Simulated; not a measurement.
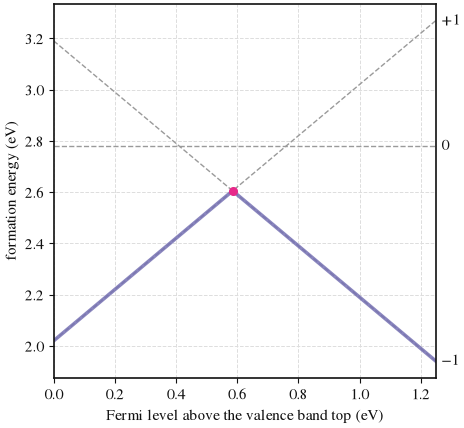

Computed with an electronic-structure code: charge states of a point defect in a periodic supercell, each relaxed, energies over the elements' standard states with the Fermi level at the host's valence band top, point-charge and potential alignment terms added, no band filling term, levels over that top; plane waves with PAW datasets; energies extrapolated to zero smearing. Level: PBE, allowed.

host atoms in supercell 32; wave cutoff 420 eV; k mesh 2×2×2; occupations Gaussian; smearing width 0.01 eV; k shift (0.5, 0.5, 0.5) (mesh steps); start displacement 0.06 Å; defect kind interstitial; added element H; defect place (0.5, 0.5, 0.5) (fraction of the host cell vector); host gap 1.249 eV; static dielectric xx yy zz (9.26, 9.26, 9.26).

Starting cell:
```xyz
2
Lattice="0.0000 2.2741 2.2741 2.2741 0.0000 2.2741 2.2741 2.2741 0.0000" Properties=species:S:1:pos:R:3 pbc="T T T"
B     0.0000    0.0000    0.0000
P     1.1370    1.1370    1.1370
```

**Figure.** Formation energy of each charge state against the Fermi level for interstitial (added H) in BP. The thick line follows the lowest charge state; the axis spans the host's computed gap.

The stable charge changes at 0.59 eV (+1/−1) above the valence band top. The lowest state is +1 at the valence band top, −1 at mid-gap and −1 at the conduction band bottom, 1.25 eV higher. Charge 0 is never the lowest although its neighbours on both sides are, a negative-U behaviour. With the Fermi level at mid-gap the formation energy is 2.6 eV against the elements' standard states.

Keep in mind: a crossing between the sampled k points may be missed; charged cell in a neutralising background; coarse k mesh; potential alignment in doubt; random start near the defect, other minima possible; small supercell.

Wall times: PBE single point (32 atoms), 1.7 s on 4 threads of Arm Neoverse V2; PBE relaxation (3 runs, 33 atoms), 28 to 89 s each on 4 threads of Arm Neoverse V1. Launch command of the longest: `dft run input.yaml --threads 4 --pin off --max-ram 10240MiB --backend cpu --events-out ev --progress --plain --runs-dir out`. Each time covers all that its run computed. The machines were shared with other jobs. The program was a development build.
